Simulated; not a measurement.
GeSi6: single-point calculation (part 1 of 3)

System: GeSi6 (slab, 7 atoms in the cell).
Method: DFT, PBEsol, plane waves, PAW, spin-polarised.

The structure derives from an entry of the Crystallography Open Database. Some settings of this run were made unusual or wrong on purpose.

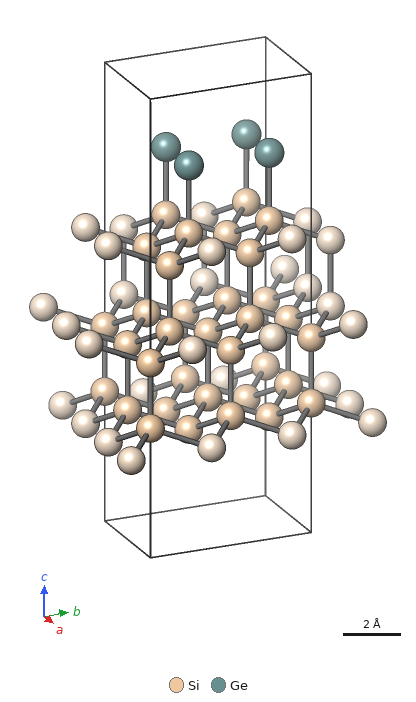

The structure (ball-and-stick view of the 2 × 2 repeat of the cell, with the vacuum cut short, seen slightly off an axis; neighbours outside the cell are drawn fainter). Near neighbours in the crystal (not all of them lie inside the picture): Si has 3 Si at 2.35 Å; Si has 4 Si at 2.35 to 2.37 Å; Si has 1 Ge at 2.44 Å and 3 Si at 2.35 Å; Ge has 1 Si at 2.44 Å.

Input
```yaml
crystal:
  lattice:
    - [3.8417168269, 0.0, 0.0]
    - [-1.9208584135, 3.3270243663, 0.0]
    - [0.0, 0.0, 26.0576844717]
  atoms:
    - { symbol: Si, position: [0.3333333333, 0.6666666667, 0.3261993601] }
    - { symbol: Si, position: [0.0, 0.0, 0.3562936366] }
    - { symbol: Si, position: [0.0, 0.0, 0.4465764664] }
    - { symbol: Si, position: [0.6665746201, 0.33328731, 0.4758323253] }
    - { symbol: Si, position: [0.6662202784, 0.3331101392, 0.5667979143] }
    - { symbol: Si, position: [0.332881606, 0.666440803, 0.5970183413] }
    - { symbol: Ge, position: [0.3351962963, 0.6675981481, 0.6905341398], spin: 2.0 }
basis:
  ecutwfc: "50 eV"
kpoints:
  mp_grid: { grid: [9, 9, 1] }
hamiltonian:
  xc: pbesol
scf:
  occupations: { method: gaussian, width: 0.05 }
  max_iter: 50
output:
  forces: true
  eigenvalues: true
magnetization:
  spin_polarized: true
efield:
  axis: 3
  dipole_correction: true
  ramp_width: 0.04
```

Run on 1 thread of Arm Neoverse V2, 24 GiB of memory available, shared host.

Run as:
```bash
dft run input.yaml --threads 1 --pin off --max-ram 2560MiB --backend cpu --events-out ev --progress --plain --runs-dir out
```

What the program printed
```
Warning: basis.ecutwfc = 50 eV is below the records' recommended 420 eV, and the density's cutoff is lower with it unless basis.ecutrho_ratio is high enough to keep the records' density cutoff: compare with a run at a higher cutoff
Engine: dft, aarch64-unknown-linux-gnu
Pseudopotentials: kind: paw
Pseudopotential: Si, paw, valence charge 4, recommended cutoff 420 eV (normal), Si.paw
Pseudopotential: Ge, paw, valence charge 14, recommended cutoff 420 eV (normal), Ge.paw
Functional definition: PBEsol
  exchange = pbesol_x
  correlation = pbesol_c
Crystal: 7 atoms, lattice volume = 333.056 Å³
Basis set: ecut = 50 eV, 259 PW (Γ), exchange–correlation on 18×18×128 points (8 copies of the dense FFT grid, shifted against one another)
Bands: 27, of which v1, the nominal top of the filled ones, is band 19 counted from 1 (18 counted from 0)
Symmetry: 2 space group operations
k-points: 25 of 81 (time reversal used)
Non-local potential: Si, projectors of the file, l = 0: 2, l = 1: 2, l = 2: 2
Non-local potential: Ge, projectors of the file, l = 0: 2, l = 1: 2, l = 2: 3, l = 3: 1
PAW form: soft (Blöchl's): semilocal exchange-correlation on the pseudo side does not see the compensation charge
PAW frozen core: Si, regenerated for the run's functional, and the local potential with it (the file was generated under x = pbe(κ = 0.804, μ = 0.2195149727645171), c = pbe(β = 0.06672455060314922))
PAW frozen core: Ge, regenerated for the run's functional, and the local potential with it (the file was generated under x = pbe(κ = 0.804, μ = 0.2195149727645171), c = pbe(β = 0.06672455060314922))
PAW one-centre angular grid: Si, 110 points (default); XC on 64 Gauss nodes
PAW one-centre angular grid: Ge, 590 points (default); XC on 64 Gauss nodes
Initial density: superposition of atomic densities (neutral atoms: chi_scale 0, normalization atom)
Starting moments: Σ|m| = 2 μB on 1 of 7 sites
Initial wavefunctions: pseudopotential atomic-orbital guess
Functional: x = pbesol(κ = 0.804, μ = 0.12345679012345678), c = pbesol(β = 0.046)
```

The run behind this (7 atoms in its input) took 15 s of wall time on one thread of Arm Neoverse V2. The machine was shared, so the time is rough. The program was a development build.
